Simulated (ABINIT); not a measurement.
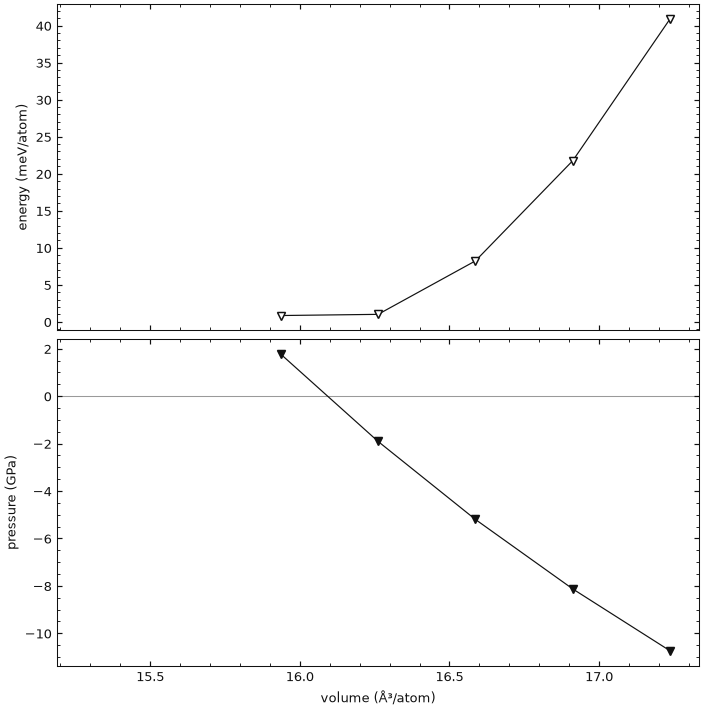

The figure shows the energy and pressure against volume for TiPt, space group Pm-3m (No. 221).

Cell as given: a = 3.192 Å, b = 3.192 Å, c = 3.192 Å, α = 90.00°, β = 90.00°, γ = 90.00°; 2 atoms.

Calculation (ABINIT 10.8.3): plane-wave DFT, no spin polarisation; energies at scaled volumes of the given cell, shape and fractions fixed, counted from the fit's minimum, third-order Birch-Murnaghan fit. Level: PBE.

- k mesh: 8×8×8
- occupations: Fermi–Dirac
- smearing width: 0.05 eV
- potentials: unnamed-code NC PBE
- wave cutoff: 1143 eV

The points at volume 15.29 Å³/atom and 15.61 Å³/atom are left out of the plot. What values does the calculation give there?

```
volume (Å³/atom)  energy (meV/atom)  pressure (GPa)
           15.29              25.18           10.48
           15.61               8.60            5.88
```

Caveats: pressures at fixed basis lie under the slope of the energies; spin-orbit coupling left out, heavy elements.

Cost: the PBE equation of state behind this (2 atoms in its input) took 9.1 min of wall time on one thread of Intel Xeon Platinum 8488C (Sapphire Rapids). The command was `abinit run.abi > log 2>&1`. The host was shared, so the time is rough.
